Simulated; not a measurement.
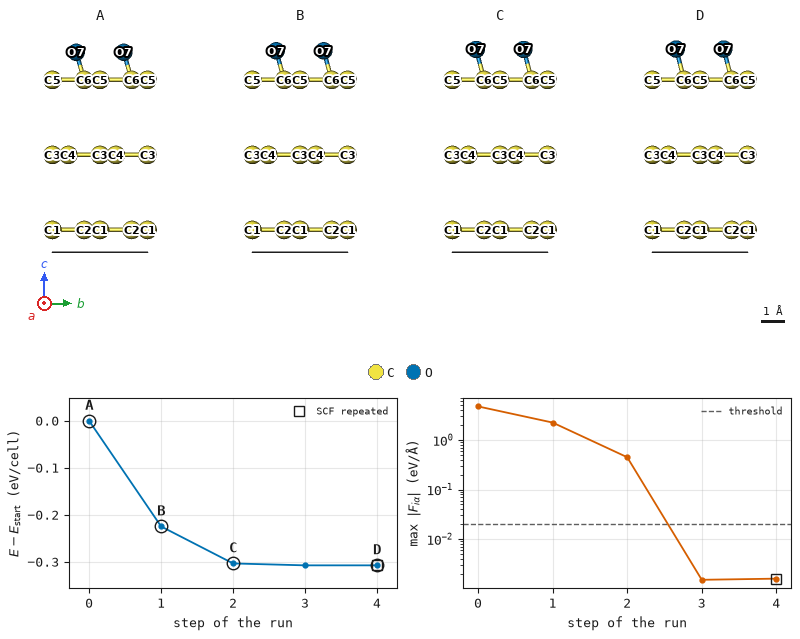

Frames of a constrained relaxation of a slab of composition C₆O (cut from the P6_3/mmc phase), marked on the history of the run. The picture is a ball-and-stick view of the 3 × 2 repeat of the cell, outlined in the plane, without the vacuum, seen along the a axis.

Case: O over the place (0/4, 2/4) of the surface cell, its height relaxed. The slab is the (0 0 1) face of C with O on it. 6 atoms are held fixed.

Level of theory: DFT PBE+D3(BJ), scalar-relativistic, plane waves, PAW. Settings: plane-wave cutoff 420 eV; k-point mesh 12 × 12 × 1; occupations gaussian; smearing width 0.1 eV; no spin polarisation; dipole correction; atoms relaxed in a fixed cell; force threshold 0.02 eV/Å; at most 25 steps.

**What happens along the run?**

O7 moves most: 0.14 Å along the normal (+c). C stays in place. The cell stays as it was. Some distances before and after: C6–O7 1.430 → 1.555 Å. Bond angles that change, for instance: C5–C6–O7 119.8° → 117.2°. The energy falls by 0.307 eV per cell of the calculation in 3 accepted moves (4 points after the start). The largest force component left free by the constraints goes from 4.8 to 0.0016 eV/Å. 1 step only repeated the SCF at the same geometry. Cost: 80 s on 1 thread of AMD EPYC 7R43 64-Core Processor (Zen 3) (shared host), peak memory 0.46 GiB. From step 0 to 1: O7 moves most (0.06 Å), energy −0.225 eV per cell of the calculation. From step 1 to 2: O7 moves most (0.06 Å), energy −78.6 meV per cell of the calculation. From step 2 to 4: O7 moves most (0.02 Å), energy −4.1 meV per cell of the calculation.

Limits of the set-up: the periodic images lie only 2.5 Å apart, so the values are limited by the cell's size.
